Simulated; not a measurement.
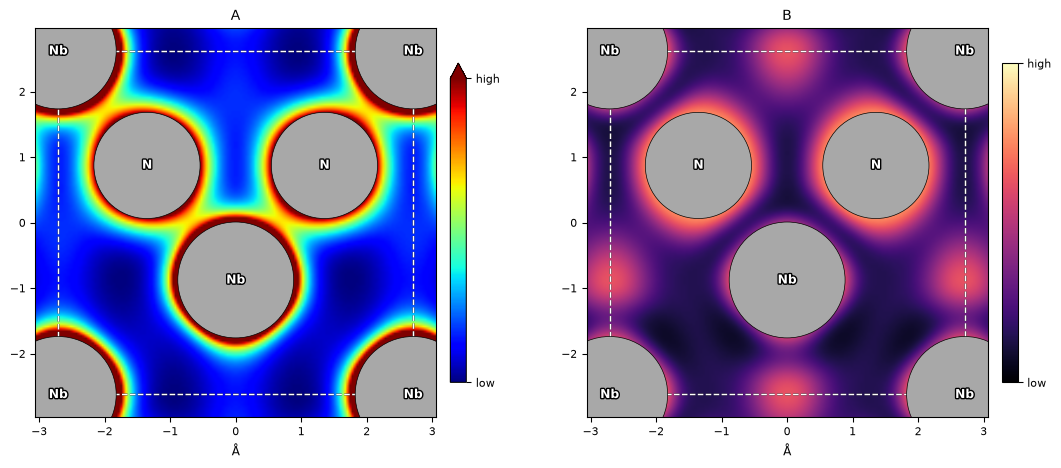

NbN: 2 fields on the (110) plane of the conventional cell, with unlabelled colour scales. Grey discs cover the atomic cores.

Space group P6₃/mmc; a point of a scan over the structure, not its minimum; computed pressure about −9 GPa in this cell; PAW files of the earlier set (soft_1).

All numbers below come from DFT PBEsol, scalar-relativistic, plane waves, PAW.

Question: The panels show electron localisation function and valence pseudo-density in some order. Assign them.

Answer: Panel A: valence pseudo-density. Panel B: electron localisation function. From the grid: Nb–N (2.21 Å): the density is about 0.56 e/Å³ at the midpoint; the ELF peaks at about 0.80 in the valence shell of N, 0.7 Å from its nucleus, and is about 0.20 at the midpoint: no localised pair shows between them.

The PBEsol single point behind this (4 atoms in its input) took 12 s of wall time on 2 threads of Arm Neoverse N1, with a peak memory of 0.41 GiB. The host was shared, so the time is rough. The program was a development build.
